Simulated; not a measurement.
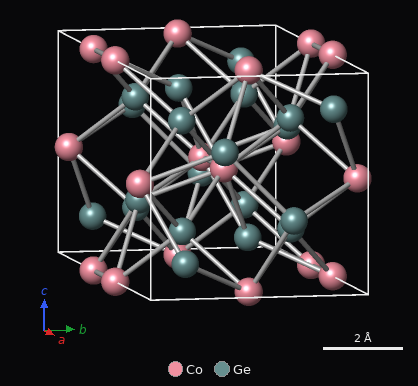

Structure drawing (ball-and-stick), viewed slightly off an axis. Thin lines show the conventional unit cell, with boundary atoms drawn in all their periodic places. Cell: a = 10.917 Å, b = 5.672 Å, c = 5.675 Å, α = 90.00°, β = 90.00°, γ = 90.00°.

What can be read from this drawing?

It has the composition CoGe2. The symmetry is that of Cmce (No. 64), on a base-centred orthorhombic lattice. Content of the cell: 8 Co, 16 Ge (Z = 8). Counting contacts within bonding distance, the coordination numbers are Co 9 and Ge 4 to 5 (mean 4.5).

The structure comes from a structure listed in the Materials Project. A relaxation with DFT PBE, scalar-relativistic, plane waves, PAW gave the geometry drawn.

Timing: the PBE cell relaxation behind this (12 atoms in its input) took 86 s of wall time on 4 threads of Intel Xeon Platinum 8488C (Sapphire Rapids), with a peak memory of 1.8 GiB. The host was shared with other jobs. The program was a development build.
